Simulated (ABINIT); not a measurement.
# Run report: Ga₂AsP, geometry relaxation (part 4 of 4)

Continued. System: Ga₂AsP (R3m, 4 atoms in the cell). Method: Kohn-Sham DFT of a periodic cell, PBEsol, JTH PAW PBE v2.0 sp, no spin polarisation (ABINIT 10.8.3); cutoff 544.23 eV, 6×6×6 k-mesh, fermi-dirac of 0.05 eV. The structure derives from a Materials Project entry.

Geometry of the input (Å; fractional positions):
```
1.9651  1.1346  6.4173
-1.9651  1.1346  6.4173
0.0000  -2.2691  6.4173
As 0.8751  0.8751  0.8751
Ga 0.4975  0.4975  0.4975
Ga 0.0024  0.0024  0.0024
P  0.3750  0.3750  0.3750
```

**Trajectory as extended XYZ, continued**
```
4
Lattice="1.9632 1.1335 6.4084 -1.9632 1.1335 6.4084 0.0000 -2.2669 6.4084" Properties=species:S:1:pos:R:3:forces:R:3 step=3 energy=-4660.29190
As    0.0000    0.0000   16.8247    0.0000   0.0000   0.0056
Ga    0.0000    0.0000    9.5638    0.0000   0.0000  -0.0035
Ga    0.0000    0.0000    0.0480    0.0000   0.0000   0.0092
P     0.0000    0.0000    7.2074    0.0000   0.0000  -0.0113
4
Lattice="1.9635 1.1336 6.4084 -1.9635 1.1336 6.4084 0.0000 -2.2672 6.4084" Properties=species:S:1:pos:R:3:forces:R:3 step=4 energy=-4660.29191
As    0.0000    0.0000   16.8252    0.0000   0.0000  -0.0009
Ga    0.0000    0.0000    9.5635    0.0000   0.0000  -0.0007
Ga    0.0000    0.0000    0.0488    0.0000   0.0000   0.0007
P     0.0000    0.0000    7.2065    0.0000   0.0000   0.0009
4
Lattice="1.9635 1.1336 6.4083 -1.9635 1.1336 6.4083 0.0000 -2.2672 6.4083" Properties=species:S:1:pos:R:3:forces:R:3 step=5 energy=-4660.29191
As    0.0000    0.0000   16.8251    0.0000   0.0000  -0.0009
Ga    0.0000    0.0000    9.5634    0.0000   0.0000  -0.0005
Ga    0.0000    0.0000    0.0488    0.0000   0.0000   0.0007
P     0.0000    0.0000    7.2064    0.0000   0.0000   0.0007
4
Lattice="1.9635 1.1336 6.4081 -1.9635 1.1336 6.4081 0.0000 -2.2673 6.4081" Properties=species:S:1:pos:R:3:forces:R:3 step=6 energy=-4660.29191
As    0.0000    0.0000   16.8244    0.0000   0.0000  -0.0006
Ga    0.0000    0.0000    9.5630    0.0000   0.0000   0.0006
Ga    0.0000    0.0000    0.0488    0.0000   0.0000   0.0003
P     0.0000    0.0000    7.2062    0.0000   0.0000  -0.0003
```

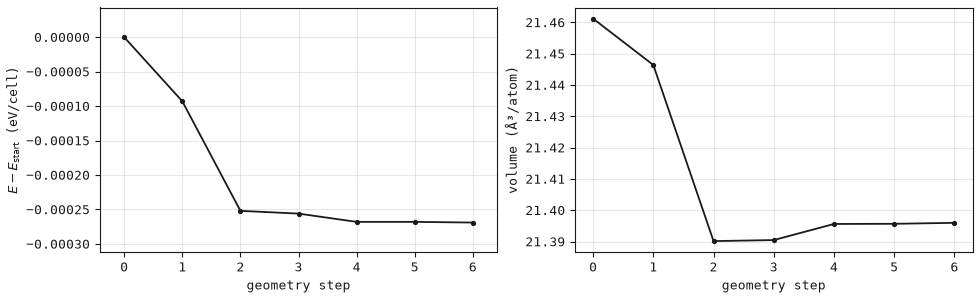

Fig. 1: Progress of the relaxation, step by step (steps are counted from 0). No atom moves by more than 0.005 Å relative to the cell. The energy falls by 0.3 meV per cell of the calculation in 6 geometry steps. Largest force component: 0.026 eV/Å at the start, 0.0006 eV/Å at the end.

**Results in brief**

- outcome: converged
- space group (tolerance 0.01 Å): R3m (160)
- electrons treated: 36
- free energy: −4660.2919 eV
- Fermi energy: 3.819 eV
- gap on the k-point mesh: 0.94 eV
- pressure: 0.00 GPa
- final volume: 85.58 Å³
- largest force (length of the vector) at the end: 0.001 eV/Å
- final cell: a = 6.797 Å, b = 6.797 Å, c = 6.797 Å, α = 33.58°, β = 33.58°, γ = 33.58°
- wall time: 13 min
- peak memory: 0.34 GiB

Hardware used: one thread of Intel Xeon 6975P-C (Granite Rapids). The host was shared with other jobs.
